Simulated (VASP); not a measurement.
```cif
data_structure
_symmetry_space_group_name_H-M 'P 1'
_symmetry_Int_Tables_number 1
_cell_length_a 5.0966
_cell_length_b 5.0966
_cell_length_c 14.1219
_cell_angle_alpha 90.000
_cell_angle_beta 90.000
_cell_angle_gamma 120.000
_cell_volume 317.68
loop_
_atom_site_label
_atom_site_type_symbol
_atom_site_fract_x
_atom_site_fract_y
_atom_site_fract_z
_atom_site_occupancy
Na1 Na 0.66667 0.33333 0.83333 1
Na2 Na 0.00000 0.00000 0.50000 1
Na3 Na 0.33333 0.66667 0.16667 1
As1 As 0.33333 0.66667 0.66667 1
As2 As 0.66667 0.33333 0.33333 1
As3 As 0.00000 0.00000 0.00000 1
F1 F 0.28139 0.27673 0.92860 1
F2 F 0.61473 0.94339 0.59526 1
F3 F 0.94806 0.61006 0.26193 1
F4 F 0.99533 0.71861 0.92860 1
F5 F 0.32867 0.38527 0.59526 1
F6 F 0.66200 0.05194 0.26193 1
F7 F 0.72327 0.00467 0.92860 1
F8 F 0.05661 0.67133 0.59526 1
F9 F 0.38994 0.33800 0.26193 1
F10 F 0.05194 0.38994 0.73807 1
F11 F 0.38527 0.05661 0.40474 1
F12 F 0.71861 0.72327 0.07140 1
F13 F 0.33800 0.94806 0.73807 1
F14 F 0.67133 0.61473 0.40474 1
F15 F 0.00467 0.28139 0.07140 1
F16 F 0.61006 0.66200 0.73807 1
F17 F 0.94339 0.32867 0.40474 1
F18 F 0.27673 0.99533 0.07140 1
```

Space group R-3; a structure from a database of computed crystals, not necessarily the ambient phase; not relaxed (largest force 0.4 eV/Å); computed pressure about 3 GPa in this cell.

All numbers below come from Kohn-Sham DFT of a periodic cell, PBEsol, VASP PAW PBE potentials, recommended in VASP.

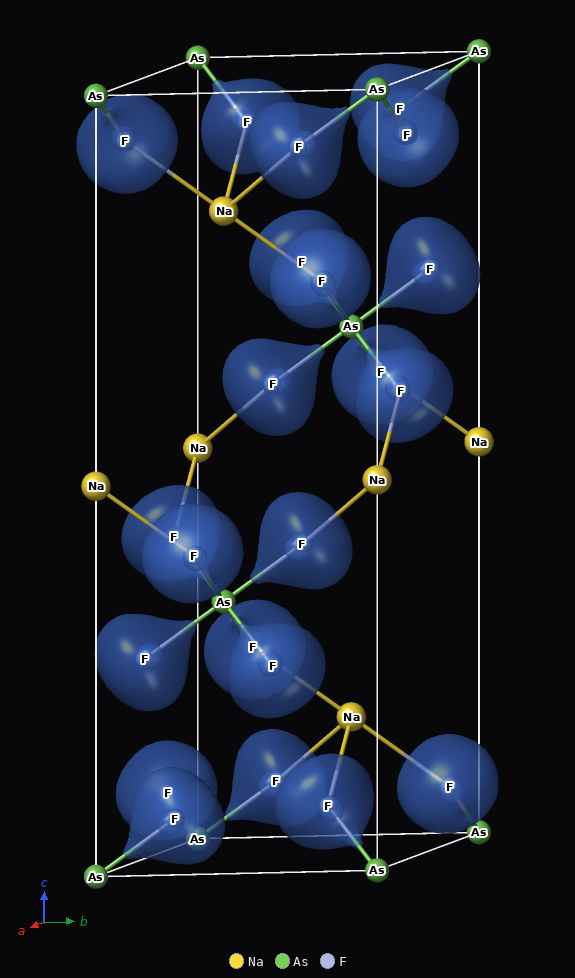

NaAsF₆. Isosurface of the electron localisation function at 0.65 (blue), seen slightly off an axis. Core shells and regions of very low density are left out. Sticks mark near contacts.

> Describe the localisation domains.

The ELF exceeds this value in 18 regions on F in which the atom's valence shell and bonds are merged, counted in one cell of 24 atoms. Regions shared between cells count once.

Values along the shortest contacts:
As–F (1.74 Å): the ELF peaks at about 0.75 between the atoms. Na–F (2.28 Å): the ELF is about 0.05 at the midpoint (a closed-shell, largely ionic contact).

> Does the calculation give a band gap?

It is gapped, with a Kohn–Sham gap of 5.6 eV on the k-point mesh, an upper bound to the gap of this method.

Time and hardware: the PBEsol single point behind this (8 atoms in its input) took 3.1 min of wall time on one MPI rank of Intel Xeon 6975P-C (Granite Rapids). The command was `mpirun -np 1 vasp_std > vasp.out`. The host was shared, so the time is rough.
